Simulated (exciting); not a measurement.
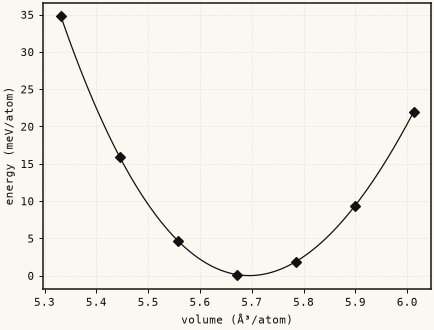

The picture above shows the energy against volume.

Method: all-electron LAPW DFT, no spin polarisation; energies at scaled volumes of the given cell, shape and fractions fixed, counted from the fit's minimum, third-order Birch-Murnaghan fit (exciting sodium). Level: PBE.

For which of these solids was it computed?
A. Mg, Im-3m (No. 229)
B. Mo, Im-3m (No. 229)
C. C, Fd-3m (No. 227)
D. Ta, Im-3m (No. 229)

C, C: energy from 0.11 meV/atom to 34.78 meV/atom, V0 5.695 Å³/atom, B0 433 GPa. The others give: Ta, energy from 0.63 meV/atom to 64.62 meV/atom, V0 18.24 Å³/atom, B0 194 GPa; Mo, energy from 0.56 meV/atom to 51.15 meV/atom, V0 15.79 Å³/atom, B0 264 GPa; Mg, energy from 0.03 meV/atom to 20.21 meV/atom, V0 22.84 Å³/atom, B0 35.9 GPa.

Time and hardware: 28 of the runs behind this (PBE equation of state) took 14 s to 1.8 min of wall time each (median 26 s), on one thread of Arm Neoverse V1 or Arm Neoverse V2. Launch command: `OMP_NUM_THREADS=1 exciting_smp`. The hosts were shared, so the times are rough.
